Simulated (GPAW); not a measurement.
# Ge (Cmcm) in GPAW: further runs

The runs below take Ge through band structure, with PBEsol.

Program: GPAW 26.7.0. These are calculated values, not measurements. Logs are shortened: lines on timing, memory, paths and dates and some standing lists are left out, and cuts for length are marked. The log counts tension as positive stress, the text compression.

### Step 1. Starting point

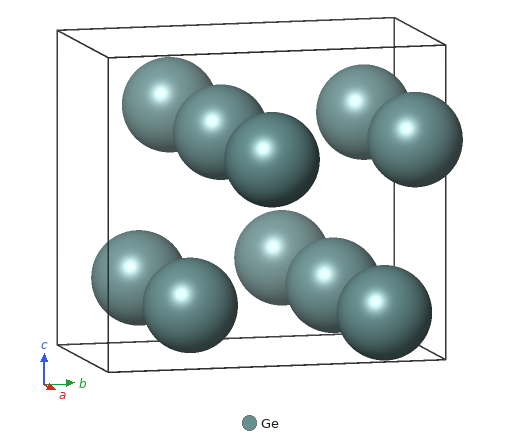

The structure, seen slightly off an axis (germanium teal).

This isn't the form of Ge at room conditions, which is diamond.

### Step 2. Band structure, PBEsol

run.py

```python
from ase import Atoms
from ase.dft.bandgap import bandgap
from ase.io import write
from ase.units import GPa
from gpaw import GPAW, PW, setup_paths

setup_paths.insert(0, '.')

atoms = Atoms(['Ge', 'Ge'],
              cell=[[1.488052925, -2.59468961, 0.0],
                    [1.488052925, 2.59468961, 0.0],
                    [0.0, 0.0, 4.72759579]],
              scaled_positions=[[0.33344663, 0.66655337, 0.25],
                                [0.66655337, 0.33344663, 0.75]],
              pbc=True)

calc = GPAW(mode=PW(600),
            xc='PBEsol',
            kpts={'size': (10, 10, 6), 'gamma': True},
            occupations={'name': 'fermi-dirac', 'width': 0.05},
            nbands=11,
            convergence={'density': 1e-05, 'energy': 1e-05},
            maxiter=150,
            txt='gpaw.txt')
atoms.calc = calc
energy = atoms.get_potential_energy()
forces = atoms.get_forces()
stress = atoms.get_stress()
calc.write('gs.gpw')
write('result.traj', atoms)
print(f'Energy: {energy:.6f} eV')
print('Forces (eV/A):')
print(forces.round(4))
print('Stress (GPa):', (stress / GPa).round(3))
print('Fermi level:', round(calc.get_fermi_level(), 4), 'eV')
print(f'Gap: {bandgap(calc)[0]:.4f} eV, direct: {bandgap(calc, direct=True)[0]:.4f} eV')

path = atoms.cell.bandpath('GXSRAZGYX1A1TY,ZT', npoints=80, eps=1e-4)
bs_calc = calc.fixed_density(kpts=path, symmetry='off', nbands=20,
                             convergence={'bands': 'CBM+6.0', 'eigenstates': 1e-6}, txt='bands.txt')
bs = bs_calc.band_structure()
bs.write('bs.json')
print(f'Gap on the path: {bandgap(bs_calc)[0]:.4f} eV')
```

Potentials or basis: PAW data sets generated in the run's folder for this functional, pw.

Launch:

```sh
$ gpaw-setup -f PBEsol Ge
$ OMP_NUM_THREADS=1 python run.py
```

gpaw.txt:

```text
__  _  _
 | _ |_)|_||  |
 |__||  | ||/\| - 26.7.0

Input parameters:
  mode=PW(ecut=600.0),
  convergence={'density': 1e-05, 'energy': 1e-05},
  kpts=MonkhorstPack(size=(10, 10, 6), gamma=True),
  maxiter=150,
  nbands=11,
  occupations=Occupations(name='fermi-dirac', width=0.05),
  xc=XC(name='PBEsol')

Diagonalizing LCAO Hamiltonian
Converting LCAO to pw mode

       Ge

         Ge

Atoms  # Å, Bohr magnetons
|   | symbol |        x |         y |        z |    initial magnetic moments |
|---|--------|----------|-----------|----------|-----------------------------|
| 0 |     Ge | 1.488053 |  0.864309 | 1.181899 | ( 0.0000,  0.0000,  0.0000) |
| 1 |     Ge | 1.488053 | -0.864309 | 3.545697 | ( 0.0000,  0.0000,  0.0000) |

Unit cell  # Å
| periodic |        x |         y |        z |  lengths |     angles |
|----------|----------|-----------|----------|----------|------------|
|      yes | 1.488053 | -2.594690 | 0.000000 | 2.991106 |  90.000000 |
|      yes | 1.488053 |  2.594690 | 0.000000 | 2.991106 |  90.000000 |
|      yes | 0.000000 |  0.000000 | 4.727596 | 4.727596 | 120.331510 |

Number of symmetries: 4
Symmetry operations  # r_c * U_cc + t_c -> r_c
|   | kind |            matrix            |
|---|------|------------------------------|
| 0 |  E   |  1, 0, 0,  0, 1, 0,  0, 0, 1 |
| 1 |  C2  |  0, 1, 0,  1, 0, 0,  0, 0,-1 |
| 2 |  σ   |  0,-1, 0, -1, 0, 0,  0, 0, 1 |
| 3 |  i   | -1, 0, 0,  0,-1, 0,  0, 0,-1 |

BZ-sampling:
  Number of BZ points: 600
  Number of IBZ points: 172

  Monkhorst-Pack size: [10, 10, 6]
  Monkhorst-Pack shift: [0.05, 0.05, 0.08333333333333333]

K-points  # in reciprocal-cell coordinates
|     |                                coordinates |     weight |
|-----|--------------------------------------------|------------|
|   0 | (  0.00000000,   0.00000000,   0.00000000) | 0.00166667 |
|   1 | (  0.00000000,   0.00000000,   0.16666667) | 0.00333333 |
|   2 | (  0.00000000,   0.00000000,   0.33333333) | 0.00333333 |
|   3 | (  0.00000000,   0.00000000,   0.50000000) | 0.00166667 |
|   4 | (  0.10000000,  -0.10000000,  -0.33333333) | 0.00333333 |
|   5 | (  0.10000000,  -0.10000000,  -0.16666667) | 0.00333333 |
|   6 | (  0.10000000,  -0.10000000,   0.00000000) | 0.00333333 |
|   7 | (  0.10000000,  -0.10000000,   0.16666667) | 0.00333333 |
|   8 | (  0.10000000,  -0.10000000,   0.33333333) | 0.00333333 |
|   9 | (  0.10000000,  -0.10000000,   0.50000000) | 0.00333333 |
| ... |                                            |            |
| 171 | (  0.50000000,   0.50000000,   0.50000000) | 0.00166667 |

Plane wave coefficients: 1237
Cutoff: 600.0 eV

Spin-components: 1 (collinear spins)
Bands:           11
Projectors:      10
Spin-degeneracy: 2
Datatype:        complex128

Parallelization:
  kpt:    1
  domain: 1
  band:   1

Density:
  Valence electrons: 8.0
  Components: 1
  Grid points: [18 18 27]
  Charge: 0.0  # |e|

Potential:
  Grid points: [18 18 27]

species:
  Ge:
    name:    Germanium
    Z:       32.0
    valence: 4
    core:    28
    charge:  0.0  # [|e|]
    compensation charges:
      type: gauss
      rc: 0.32  # [Å]
      lmax: 2
    cutoffs:
      filter: 1.77  # [Å]
      core: 3.42  # [Å]
    projectors
    | kind |    occ | energy [eV] | rcut [Å] |
    |------|--------|-------------|----------|
    |   4s |  2.000 |     -11.738 |    1.005 |
    |   4p |  2.000 |      -3.898 |    1.005 |
    |    s |        |      15.473 |    1.005 |
    |    p |        |      23.314 |    1.005 |
    |    d |        |       0.000 |    1.005 |

    Using partial waves for Ge as LCAO basis

Reference energy: -114111.519876  # eV

eigensolver:
  PPCG
  Converge bands: occupied
  niter=2

density mixing:
  MSR1-Mixer
  Pratt-step length: 0.05
  Maximum mixing coefficient: 0.75
  Old densities: 10
  SVD Regularization: 0.005
  Good broyden scale: 1.0
  Trust region scale: 1.0
  Backstep threshold: 4.0
  History deletion threshold: 6.0
  Fourier metric: weight=20.0, sigma=0.015

occupation numbers:
  Fermi-Dirac:
    width: 0.0500  # eV

poisson solver:
  ecut: 4800.0  # eV

xc functional:
  name: PBEsol with 2 nearest neighbor stencil

convergence criteria:
- Maximum integral of absolute [dens]ity change: 1e-05 electrons / valence electron
- Maximum [total energy] change in last 3 cyles: 1e-05 eV / valence electron
- Maximum integral of absolute [eigenst]ate change: 4e-08 eV^2 / valence electron
maximum number of iterations: 150

SCF iterations
|iter     | |      energy | eigst |  dens |
|---------|-|-------------|-------|-------|
|iter:   1| |   -9.382639 | -0.58 |       |
|iter:   2| |   -9.379989 | -3.05 | -1.28 |
|iter:   3| |   -9.354067 | -3.48 | -1.31 |
|iter:   4| |   -9.352275 | -4.28 | -1.92 |
|iter:   5| |   -9.352260 | -5.47 | -3.10 |
|iter:   6| |   -9.352258c| -6.54 | -3.54 |
|iter:   7| |   -9.352258c| -7.91c| -4.50 |
|iter:   8| |   -9.352258c| -8.87c| -4.94 |
|iter:   9| |   -9.352258c| -9.68c| -5.58c|

Converged in 9 steps
Energy contributions relative to reference atoms: (reference = -114111.519876)

Energy contributions:
  Kinetic:          16.331647
  Coulomb:         -14.515890
  Zero:             -0.012480
  External:          0.000000
  Xc:              -11.151301
  Entropy:          -0.008468
  Spinorbit:         0.000000
  ----------------------------
  Free energy:      -9.356492
  Extrapolated:     -9.352258

dipole moment: (0.000185, -0.000000, 0.000294)  # |e|*Ang

Fermi level: 8.125
Eigenvalues  # (at kpt = [0.000, 0.000, 0.000])
| band index |      eig [eV] | occ [0-2] |
|------------|---------------|-----------|
|          0 |        -5.222 |     2.000 |
|          1 |         0.650 |     2.000 |
|          2 |         2.602 |     2.000 |
|          3 |        14.764 |     0.000 |
|          4 |        14.878 |     0.000 |
|          5 |        16.829 |     0.000 |
|          6 |        16.946 |     0.000 |
|          7 |        18.264 |     0.000 |
|          8 |        19.470 |     0.000 |
|          9 |        21.075 |     0.000 |
|         10 |        22.130 |     0.000 |

No gap
No difference between direct/indirect transitions

Forces  # eV/Ang
|       x |        y |        z |
|---------|----------|----------|
| 0.00000 | -0.00069 | -0.00000 |  # Ge   0
| 0.00000 |  0.00069 |  0.00000 |  # Ge   1

Stress tensor  # eV/Ang^3
|        x |         y |         z |
|----------|-----------|-----------|
| 0.004513 |  0.000000 |  0.000000 |
| 0.000000 |  0.003102 | -0.000000 |
| 0.000000 | -0.000000 | -0.011012 |

# Writing to gs.gpw (mode='')
```

Wall time 39 s (1 thread of Arm Neoverse V2, shared host); peak memory 0.26 GiB.

Results:

- Free energy: -9.3565 eV
- Pressure: 0.2 GPa
- Band gap along the path: none (metal or under the smearing width)

Stress tensor (GPa, compression positive):
```
-0.72  0.00  0.00
 0.00 -0.50  0.00
 0.00  0.00  1.76
```

Levels at the corners of the path, in eV from the Fermi level:
```tsv
point	band 2	band 3	band 4	band 5	band 6	band 7
Γ	-7.48	-5.52	6.64	6.75	8.70	8.82
X	-6.69	-4.06	0.01	0.03	1.00	1.01
S	-7.09	-2.24	-1.24	-0.87	1.43	2.47
R	-6.98	-4.92	-4.92	4.13	4.13	5.10
A	-5.86	-3.63	-3.63	-2.39	-2.39	6.77
Z	-11.67	1.90	1.90	7.78	7.78	7.89
Γ	-7.48	-5.52	6.64	6.75	8.70	8.82
Y	-7.13	-2.28	-1.26	-0.94	1.40	2.62
X1	-6.69	-4.06	0.01	0.03	1.00	1.01
A1	-5.86	-3.63	-3.63	-2.39	-2.39	6.77
T	-7.06	-4.95	-4.95	4.28	4.28	5.13
Y	-7.13	-2.28	-1.26	-0.94	1.40	2.62
Z	-11.67	1.90	1.90	7.78	7.78	7.89
T	-7.06	-4.95	-4.95	4.28	4.28	5.13
```

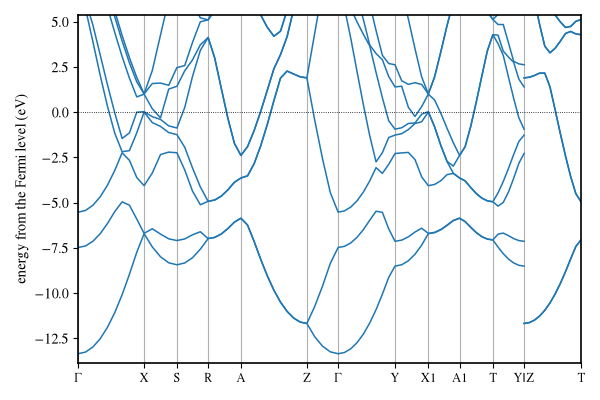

Bands along the path.

### Step 3. Band structure, PBEsol, spin-orbit coupling, no magnetisation

run.py, as its differences from that of step 2:

```diff
@@ -1 +1,2 @@
+import numpy as np
 from ase import Atoms
@@ -5,2 +6,3 @@
 from gpaw import GPAW, PW, setup_paths
+from gpaw.spinorbit import soc_eigenstates
 
@@ -43 +45,7 @@
 print(f'Gap on the path: {bandgap(bs_calc)[0]:.4f} eV')
+
+soc = soc_eigenstates(bs_calc, theta=0, phi=0)
+np.savetxt('soc_bands.dat', soc.eigenvalues(), fmt='%.4f')
+mesh = soc_eigenstates('gs.gpw', theta=0, phi=0)
+np.savetxt('soc_mesh.dat', mesh.eigenvalues(), fmt='%.4f')
+print('Fermi level with spin-orbit coupling:', round(mesh.fermi_level, 4), 'eV')
```

Potentials or basis: PAW data sets generated in the run's folder for this functional, pw.

Launch:

```sh
$ gpaw-setup -f PBEsol Ge
$ OMP_NUM_THREADS=1 python run.py
```

gpaw.txt:

```text
__  _  _
 | _ |_)|_||  |
 |__||  | ||/\| - 26.7.0

Input parameters:
  mode=PW(ecut=600.0),
  convergence={'density': 1e-05, 'energy': 1e-05},
  kpts=MonkhorstPack(size=(10, 10, 6), gamma=True),
  maxiter=150,
  nbands=11,
  occupations=Occupations(name='fermi-dirac', width=0.05),
  xc=XC(name='PBEsol')

Diagonalizing LCAO Hamiltonian
Converting LCAO to pw mode

       Ge

         Ge

Atoms  # Å, Bohr magnetons
|   | symbol |        x |         y |        z |    initial magnetic moments |
|---|--------|----------|-----------|----------|-----------------------------|
| 0 |     Ge | 1.488053 |  0.864309 | 1.181899 | ( 0.0000,  0.0000,  0.0000) |
| 1 |     Ge | 1.488053 | -0.864309 | 3.545697 | ( 0.0000,  0.0000,  0.0000) |

Unit cell  # Å
| periodic |        x |         y |        z |  lengths |     angles |
|----------|----------|-----------|----------|----------|------------|
|      yes | 1.488053 | -2.594690 | 0.000000 | 2.991106 |  90.000000 |
[... 128 lines left out ...]
|iter:   8| |   -9.352258c| -8.87c| -4.94 |
|iter:   9| |   -9.352258c| -9.68c| -5.58c|

Converged in 9 steps
Energy contributions relative to reference atoms: (reference = -114111.519876)

Energy contributions:
  Kinetic:          16.331647
  Coulomb:         -14.515890
  Zero:             -0.012480
  External:          0.000000
  Xc:              -11.151301
  Entropy:          -0.008468
  Spinorbit:         0.000000
  ----------------------------
  Free energy:      -9.356492
  Extrapolated:     -9.352258

dipole moment: (0.000185, -0.000000, 0.000294)  # |e|*Ang

Fermi level: 8.125
Eigenvalues  # (at kpt = [0.000, 0.000, 0.000])
| band index |      eig [eV] | occ [0-2] |
|------------|---------------|-----------|
|          0 |        -5.222 |     2.000 |
|          1 |         0.650 |     2.000 |
|          2 |         2.602 |     2.000 |
|          3 |        14.764 |     0.000 |
|          4 |        14.878 |     0.000 |
|          5 |        16.829 |     0.000 |
|          6 |        16.946 |     0.000 |
|          7 |        18.264 |     0.000 |
|          8 |        19.470 |     0.000 |
|          9 |        21.075 |     0.000 |
|         10 |        22.130 |     0.000 |

No gap
No difference between direct/indirect transitions

Forces  # eV/Ang
|       x |        y |        z |
|---------|----------|----------|
| 0.00000 | -0.00069 | -0.00000 |  # Ge   0
| 0.00000 |  0.00069 |  0.00000 |  # Ge   1

Stress tensor  # eV/Ang^3
|        x |         y |         z |
|----------|-----------|-----------|
| 0.004513 |  0.000000 |  0.000000 |
| 0.000000 |  0.003102 | -0.000000 |
| 0.000000 | -0.000000 | -0.011012 |

# Writing to gs.gpw (mode='')
```

stdout:

```text
Energy: -9.352258 eV
Forces (eV/A):
[[ 0.     -0.0007 -0.    ]
 [ 0.      0.0007  0.    ]]
Stress (GPa): [ 0.723  0.497 -1.764 -0.     0.     0.   ]
Fermi level: 8.1253 eV
Gap: 0.0000 eV, direct: 0.0000 eV
Gap on the path: 0.0000 eV
Fermi level with spin-orbit coupling: 8.1245 eV
```

bands.txt:

```text
Diagonalizing LCAO Hamiltonian
Converting LCAO to pw mode
convergence criteria:
- Maximum integral of absolute [eigenst]ate change: 1e-06 eV^2 / valence electron
maximum number of iterations: 150

SCF iterations
|iter     | |      energy | eigst |  dens |
|---------|-|-------------|-------|-------|
|iter:   1| |             | +0.04 |       |
[... 84 lines left out ...]
         [-0.18181818,  0.18181818,  0.5       ],
         [-0.22727273,  0.22727273,  0.5       ],
         [-0.27272727,  0.27272727,  0.5       ],
         [-0.31818182,  0.31818182,  0.5       ],
         [-0.36363636,  0.36363636,  0.5       ],
         [-0.40909091,  0.40909091,  0.5       ],
         [-0.45454545,  0.45454545,  0.5       ],
         [-0.5       ,  0.5       ,  0.5       ]])),
  maxiter=150,
  nbands=20,
  occupations=Occupations(name='fermi-dirac', width=0.05),
  symmetry=Symmetry(point_group=False, time_reversal=False),
  xc=XC(name='PBEsol')
```

Run time: 41 s. Hardware: 1 thread of Arm Neoverse V2, shared host; peak memory 0.3 GiB.

What came out:

```yaml
Free_energy: -9.3565 eV
Pressure: 0.2 GPa
Band_gap_along_the_path: none (metal or under the smearing width)
```

Levels at the corners of the path, in eV from the Fermi level:
| point | band 5 | band 6 | band 7 | band 8 | band 9 | band 10 | band 11 | band 12 |
| --- | --- | --- | --- | --- | --- | --- | --- | --- |
| Γ | -5.52 | -5.52 | 6.54 | 6.54 | 6.85 | 6.85 | 8.57 | 8.57 |
| X | -4.06 | -4.06 | -0.05 | -0.05 | 0.08 | 0.08 | 0.93 | 0.93 |
| S | -2.24 | -2.24 | -1.25 | -1.25 | -0.86 | -0.86 | 1.43 | 1.43 |
| R | -4.92 | -4.92 | -4.92 | -4.92 | 4.12 | 4.12 | 4.12 | 4.12 |
| A | -3.68 | -3.68 | -3.59 | -3.59 | -2.44 | -2.44 | -2.33 | -2.33 |
| Z | 1.90 | 1.90 | 1.90 | 1.90 | 7.67 | 7.67 | 7.67 | 7.67 |
| Γ | -5.52 | -5.52 | 6.54 | 6.54 | 6.85 | 6.85 | 8.57 | 8.57 |
| Y | -2.28 | -2.28 | -1.28 | -1.28 | -0.92 | -0.92 | 1.40 | 1.40 |
| X1 | -4.06 | -4.06 | -0.05 | -0.05 | 0.08 | 0.08 | 0.93 | 0.93 |
| A1 | -3.68 | -3.68 | -3.59 | -3.59 | -2.44 | -2.44 | -2.33 | -2.33 |
| T | -4.95 | -4.95 | -4.95 | -4.95 | 4.27 | 4.27 | 4.27 | 4.27 |
| Y | -2.28 | -2.28 | -1.28 | -1.28 | -0.92 | -0.92 | 1.40 | 1.40 |
| Z | 1.90 | 1.90 | 1.90 | 1.90 | 7.67 | 7.67 | 7.67 | 7.67 |
| T | -4.95 | -4.95 | -4.95 | -4.95 | 4.27 | 4.27 | 4.27 | 4.27 |

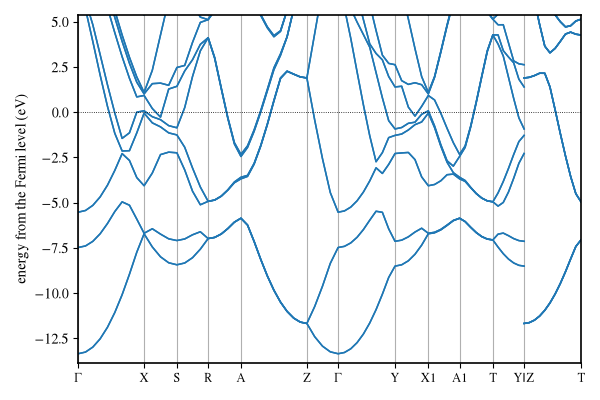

Bands along the path.

Caveat: spin-orbit coupling was added after a scalar SCF, so levels and gaps hold it while energy, forces, pressure and moments don't; this program's spin-orbit splittings come out too wide for heavy elements.
